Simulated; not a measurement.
A series of calculations on ZrO₂

**1. Vibrations**

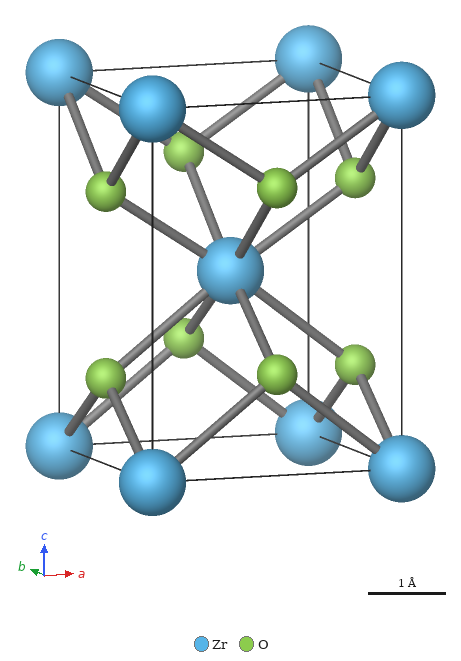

Normal modes of crystalline ZrO₂ relaxed at 35 GPa, space group P4₂/nmc (No. 137), at the zone centre. Style: ball-and-stick. Shown: the cell of the calculation, slightly off an axis.

Theory: DFT PBE, scalar-relativistic, plane waves, PAW.

Input
```yaml
crystal:
  lattice:
    - [3.4803580945, 0.0, 0.0]
    - [0.0, 3.4803580945, 0.0]
    - [0.0, 0.0, 4.9373352066]
  atoms:
    - { symbol: Zr, position: [0.0, 0.0, 0.0] }
    - { symbol: Zr, position: [0.5, 0.5, 0.5] }
    - { symbol: O, position: [0.0, 0.5, 0.2299615439] }
    - { symbol: O, position: [0.0, 0.5, 0.7299615439] }
    - { symbol: O, position: [0.5, 0.0, 0.2700384561] }
    - { symbol: O, position: [0.5, 0.0, 0.7700384561] }
basis:
  ecutwfc: 420
kpoints:
  mp_grid: { grid: [8, 8, 6] }
hamiltonian:
  xc: pbe
scf:
  occupations: { method: fixed }
output:
  eigenvalues: true
phonons:
  method: dfpt
  dielectric: true
  rigid_motions: translations
  eigenvectors: true
```

Launched with:
```bash
dft run input.yaml --threads 1 --pin off --max-ram 3072MiB --backend cpu --events-out ev --progress --plain --runs-dir out
```

Frequencies are those without the non-analytic (LO–TO) term.

List the optical modes.

Answer. The calculation's cell holds 6 atoms, so there are 15 optical modes, in 10 levels. The optical modes span A₁g + 3E_g + 2E_u + A₂u + 2B₁g + B₂u. No level is unstable.

| level | symmetry | frequency (cm⁻¹) | activity |
| --- | --- | --- | --- |
| 1 | A₁g | 159 | Raman-active |
| 2 | E_g | 171 | Raman-active |
| 3 | E_u | 285 | infrared-active |
| 4 | A₂u | 363 | infrared-active |
| 5 | B₁g | 385 | Raman-active |
| 6 | E_u | 444 | infrared-active |
| 7 | E_g | 584 | Raman-active |
| 8 | B₁g | 655 | Raman-active |
| 9 | E_g | 690 | Raman-active |
| 10 | B₂u | 754 | silent |

The displacement patterns (one member of each degenerate set), 6 of the levels:

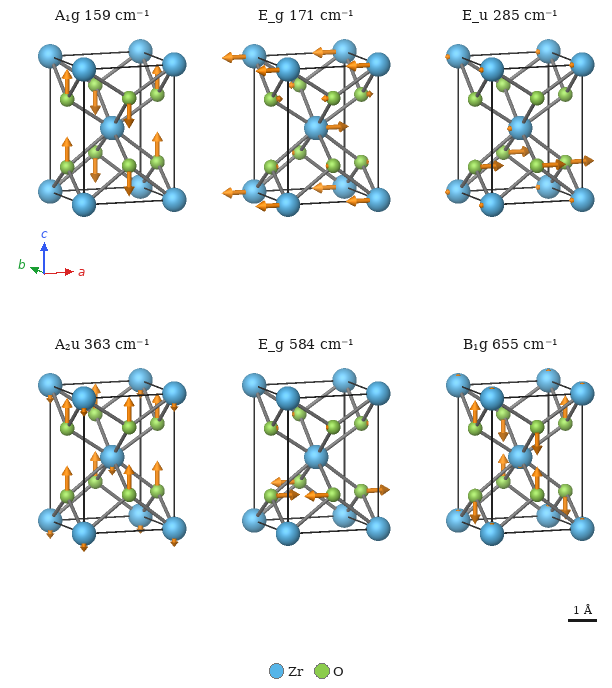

**2. Softest mode**

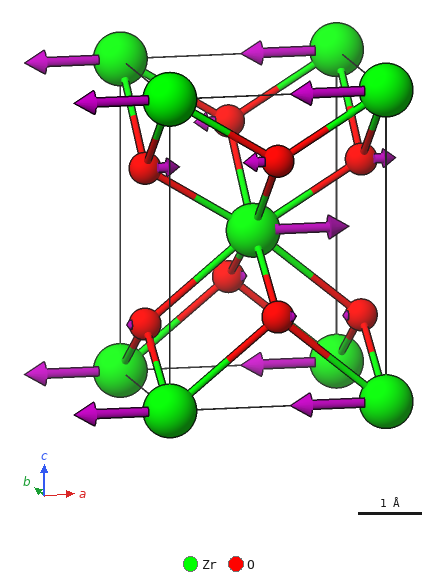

The lowest optical mode of a crystal of ZrO₂ relaxed at 18 GPa, space group P4₂/nmc (No. 137), at the zone centre. The purple arrows give the relative displacements of the atoms. The picture is a ball-and-stick view of the cell of the calculation, seen slightly off an axis.

Level of theory: DFT PBE, scalar-relativistic, plane waves, PAW. (plane-wave cutoff 420 eV; k-point mesh 6 × 6 × 6; occupations fixed; target pressure 18 GPa; no spin polarisation)

Frequencies are those without the non-analytic (LO–TO) term.

Is the structure stable against all modes at this point?

Yes: this softest mode has a real frequency, and so have all others here. That speaks for this wave vector alone: the rest of the zone isn't judged here. This is the E_g mode (doubly degenerate; one member of the set is drawn) at 153 cm⁻¹, the lowest optical level, Raman-active by symmetry. All motion is along a; atoms of one kind move against one another, with no net shift of any sublattice; the kinetic energy is shared as Zr 98 %, O 2 %.

**3. Softest mode**

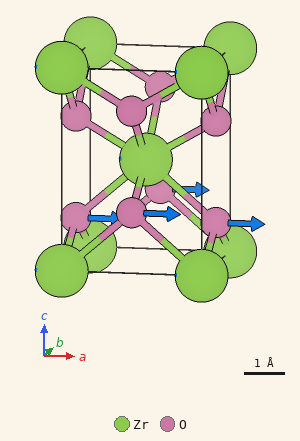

The lowest optical mode of a crystal of ZrO2 relaxed at 7 GPa, space group P4₂/nmc (No. 137), at the zone centre. The blue arrows give the relative displacements of the atoms. The picture is a ball-and-stick view of the cell of the calculation, seen slightly off an axis.

These are results of DFT PBE, scalar-relativistic, plane waves, PAW, not measurements. Set-up: plane-wave cutoff 420 eV; k-point mesh 6 × 6 × 6; occupations fixed; target pressure 7 GPa; no spin polarisation.

Frequencies are those without the non-analytic (LO–TO) term.

Is the structure stable against all modes at this point?

Answer. Yes: this softest mode has a real frequency, and so have all others here. That speaks for this wave vector alone: the rest of the zone isn't judged here. This is the E_u mode (doubly degenerate; one member of the set is drawn) at 120 cm⁻¹, the lowest optical level, infrared-active by symmetry. All motion is along a; the kinetic energy is shared as O 86 %, Zr 14 %. Its infrared intensity is 44 (D/Å)²/amu for the set.

Time and hardware: 3 timed runs behind this (PBE phonon) needed 87 s to 2.3 min of wall time each, on one thread of AMD EPYC 9R45 (Zen 5). The hosts were shared, so the times are rough. The program was a development build.
